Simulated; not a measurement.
LuCuS2

The calculation's input:

```
crystal:
  lattice:
    - [3.7781899596, 0.0, 0.0]
    - [-1.8890949798, 3.2720084854, 0.0]
    - [0.0, 0.0, 5.9838251158]
  atoms:
    - { symbol: Lu, position: [0.3333333333, 0.6666666667, 0.0028656] }
    - { symbol: Cu, position: [0.6666666667, 0.3333333333, 0.3976766] }
    - { symbol: S, position: [0.0, 0.0, 0.26902794] }
    - { symbol: S, position: [0.6666666667, 0.3333333333, 0.77342986] }
hamiltonian:
  xc: pbe
  pseudopotentials: { kind: paw }
kpoints:
  mp_grid: { grid: [8, 8, 5] }
scf:
  occupations: { method: fermi_dirac, width: 0.05 }
output:
  forces: true
  stress: true
  eigenvalues: true
  write_density: true
  write_potential: true
  elf: true
  volumetric_format: npy
```

Launched as:

```sh
dft run input.yaml --threads 2 --pin off --max-ram 5120MiB --backend cpu --events-out ev --progress --plain --runs-dir out
```

Below, planes, directions and counts refer to the conventional cell (a = 3.78 Å, b = 3.78 Å, c = 5.98 Å, α = 90.00°, β = 90.00°, γ = 120.00°).

Space group P3m1; a cell that goes back to a database of computed crystals (as listed there, or changed since), not necessarily the ambient phase; not relaxed (largest force 0.3 eV/Å); computed pressure about 6 GPa in this cell.

Computed with Kohn-Sham DFT of a periodic cell, PBE, built-in PAW.

**What will maps of the valence pseudo-density and electron localisation function show?**

Lu–S (2.58 Å): ρ is about 0.41 e/Å³ halfway; the ELF peaks at about 0.90 in the valence shell of S, 0.8 Å from its nucleus, and is about 0.35 at the midpoint.
Lu–S (2.70 Å): ρ at the midpoint is about 0.3 e/Å³; the ELF peaks at about 0.85 in the valence shell of S, 0.8 Å from its nucleus, and is about 0.25 at the midpoint (no localised pair shows between them).

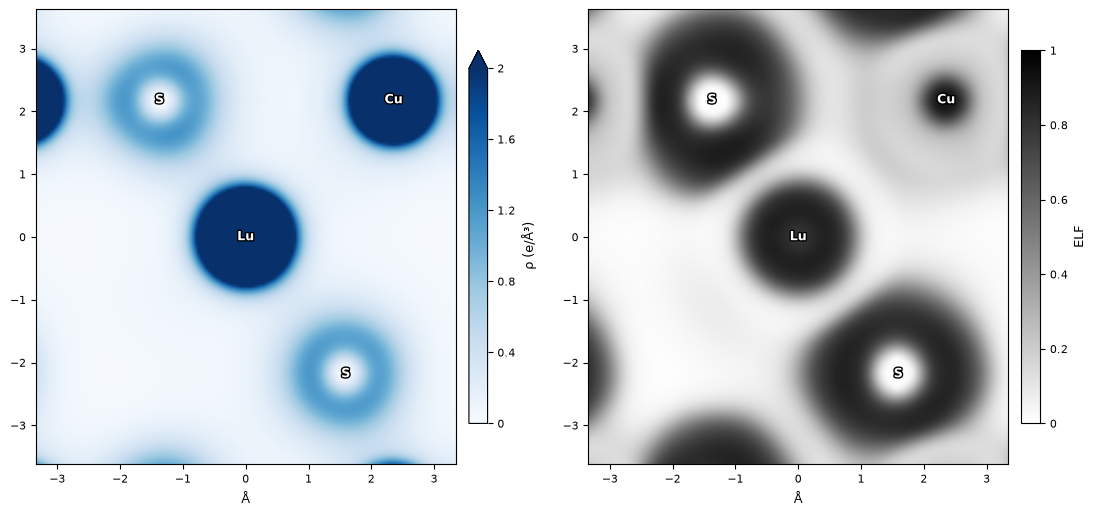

Computed valence pseudo-density and electron localisation function on the (110) plane of the conventional cell, in this order. 

Core electrons are frozen (PAW), and the valence fields are smoothed inside the atomic spheres.

The PBE single point behind this (4 atoms in its input) took 9.5 s of wall time on 2 threads of Intel Xeon at 2.7 GHz, with a peak memory of 0.43 GiB. The host was shared, and the program was a development build.
